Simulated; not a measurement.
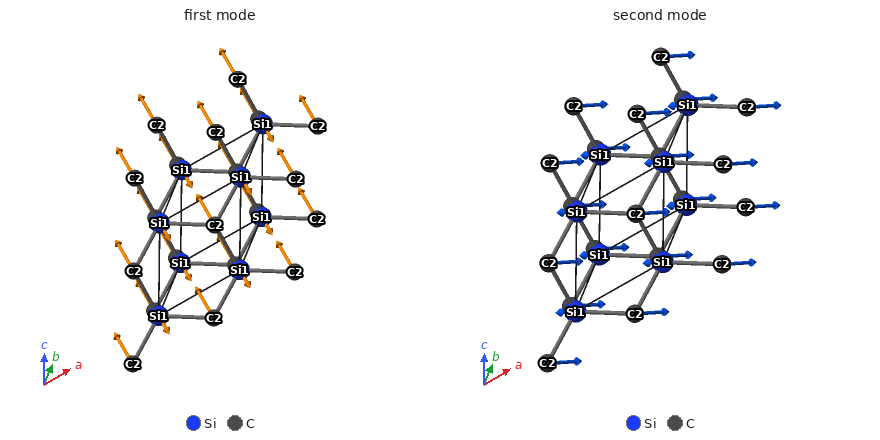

Two computed energy maps of cells of SiC. The picture above is the structure of the first map; its two panels give the patterns of the first and the second mode as arrows.

Map 1

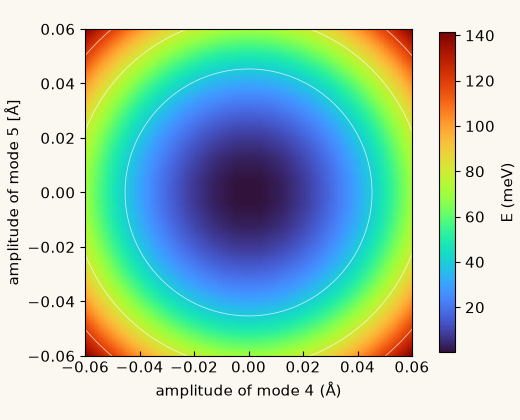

SiC (F-43m, No. 216; 2 atoms in the cell). 
- The energy is mapped over two normal modes frozen in (zone-centre modes of the 2-atom cell of this scan).
- First axis: amplitude of mode 4 (786 cm⁻¹), largest displacement. Second axis: amplitude of mode 5 (786 cm⁻¹), largest displacement.
- Nothing is relaxed (the cell and all other modes fixed).
- The scan uses an 11 × 11 grid; 21 points were computed and 100 follow by symmetry.
- Points are written as (first, second).
- Energies: meV per cell, counted from the lowest grid point.
- Computed with an electronic-structure code, DFT PBEsol, scalar-relativistic, plane waves, PAW. Settings: cutoff 520 eV, k-mesh 10×10×10, gaussian smearing 0.05 eV, no spin polarisation.

The picture shows a smooth colour map with a few white contour lines. Between grid points the surface is interpolated.

Map 2

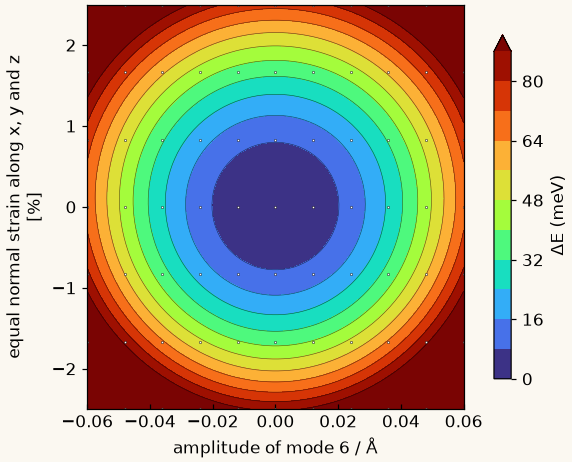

SiC (F-43m, No. 216; 2 atoms in the cell). The energy is mapped over a normal mode and a strain (zone-centre modes of the 2-atom cell of this scan). First axis: amplitude of mode 6 (786 cm⁻¹), largest displacement in the unstrained cell. Second axis: equal normal strain along x, y and z. Nothing is relaxed (the pattern is fixed in fractional coordinates). Grid: 11 × 7 points; 42 points were computed and 35 follow by symmetry. Points are written as (first, second). Energies: meV per cell, counted from the lowest grid point. Method: DFT PBEsol, scalar-relativistic, plane waves, PAW. Settings: cutoff 520 eV, k-mesh 10×10×10, gaussian smearing 0.05 eV, no spin polarisation.

Drawn: filled contours, dots at the grid points, one colour for all values above the top of the scale. Between grid points the surface is interpolated.

What does each map show?

Map 1: The lowest grid point is at (0.000 Å, 0.000 Å). No other kind of well shows on this grid. The highest grid point, (−0.060 Å, −0.060 Å), lies 141 meV above the lowest. The gap on the k-mesh is 1.2 eV at the lowest point and runs from 0.7 to 1.2 eV over the map.
Map 2: The lowest grid point is at (0.000 Å, 0.00 %). No other kind of well shows on this grid. The highest grid point, (−0.060 Å, −2.50 %), lies 166 meV above the lowest. The gap on the k-mesh is 1.2 eV at the lowest point and runs from 0.8 to 1.3 eV over the map.

Maps 1, 2 start from a relaxed reference structure. Do they show a way to lower its energy?

No. In each of them the reference is the lowest point, within the accuracy of the grid, so it is stable against the distortions scanned (other distortions weren't tried).

Run times: of two timed runs behind this (inputs of 2 atoms), the shorter needed 2.6 min of wall time and the longer 2.8 min, on one thread of Intel Xeon Platinum 8259CL (Skylake/Cascade Lake). Launch command: `dft run input.yaml --threads 1 --pin off --max-ram 2048MiB --backend cpu --events-out ev --progress --plain --runs-dir out`. The hosts were shared, so the times are rough. The program was a development build.
